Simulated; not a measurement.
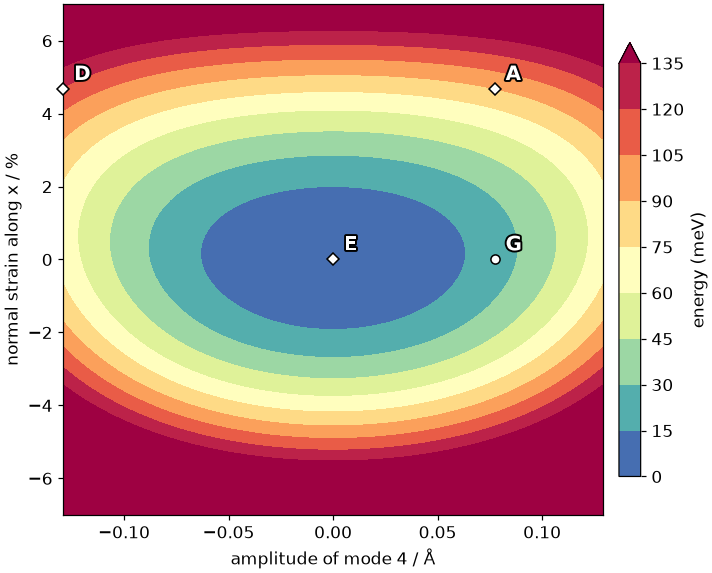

HfS₂ (P-3m1, No. 164; 3 atoms in the cell). 
- The energy is mapped over a normal mode and a strain (zone-centre modes of the 3-atom cell of this scan) (x along [1 0 0], y along [1 2 0], z along [0 0 1] of the conventional cell).
- First axis: amplitude of mode 4 (150 cm⁻¹), largest displacement in the unstrained cell. Second axis: normal strain along x.
- Nothing is relaxed (the pattern is fixed in fractional coordinates).
- The grid has 11 × 7 points; 42 points were computed and 35 follow by symmetry.
- Points are written as (first, second).
- Energies: meV per cell, counted from the lowest grid point.
- Computed with an electronic-structure code, DFT PBEsol, scalar-relativistic, plane waves, PAW. Settings: cutoff 420 eV, k-mesh 9×9×6 in the order of the run's cell vectors, gaussian smearing 0.05 eV, no spin polarisation.

Drawn: filled contours, one colour for all values above the top of the scale, lettered points. Between grid points the surface is interpolated.

Is G the lowest point of the computed grid?

No. G lies 23 meV above the lowest grid point, which is at (0.000 Å, 0.00 %).

What kind of point is each of A, E: minimum, saddle, maximum or slope?

A: on a slope; E: minimum. (In these two coordinates alone; a stationary point may lie a little off the grid point.)

Rank the lettered points by energy, lowest first.

E (0 meV), G (23 meV), A (90 meV), D (118 meV).

PAW datasets: the set soft_1.

Cost: the run behind this (3 atoms in its input) took 7.5 min of wall time on one thread of Intel Xeon 6975P-C (Granite Rapids). The command was `dft run input.yaml --threads 1 --pin off --max-ram 2048MiB --backend cpu --events-out ev --progress --plain --runs-dir out`. The host was shared with other jobs. The program was a development build.
